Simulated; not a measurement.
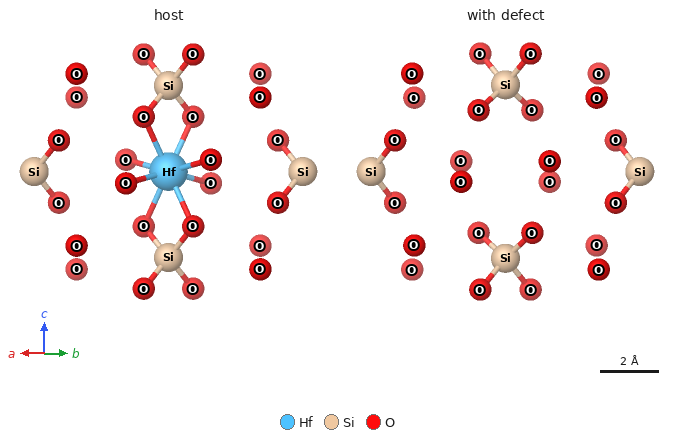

Left: perfect HfSiO₄. Right: the same region with one point defect, after relaxing the atoms in a supercell of 48 sites. A ball-and-stick model of the atoms within 5.4 Å of one point, in a slice 3.4 Å thick across the line of sight, seen along [110].

All numbers below come from DFT PBE, scalar-relativistic, plane waves, PAW. Settings: plane-wave cutoff 420 eV; k-point mesh 2 × 2 × 2; occupations gaussian; smearing width 0.01 eV; mesh shifted by (0.5, 0.5, 0.5); collinear spin. The cell is small and the k-mesh coarse, so the numbers are rough. A uniform background neutralises the charged cell. The axes drawn are those of the host's conventional cell.

Which defect is it?

A hafnium atom is taken out (a vacancy).

The charge state of the cell is −2.

How does the lattice respond?

Around the empty Hf site the host had 8 O at 2.14 to 2.28 Å; after relaxation the nearest atoms are 8 O at 2.22 to 2.52 Å. Of the host's atoms, an oxygen atom moves furthest from its site, by 0.25 Å.

Wall times, where recorded: PBE single point (48 atoms), 13 s on 4 threads of Intel Xeon Platinum 8259CL (Skylake/Cascade Lake); PBE relaxation (47 atoms), 93 s on 4 threads of AMD EPYC 9R45 (Zen 5). This isn't a like-for-like benchmark. The machines were shared, so the times are rough. The program was a development build.
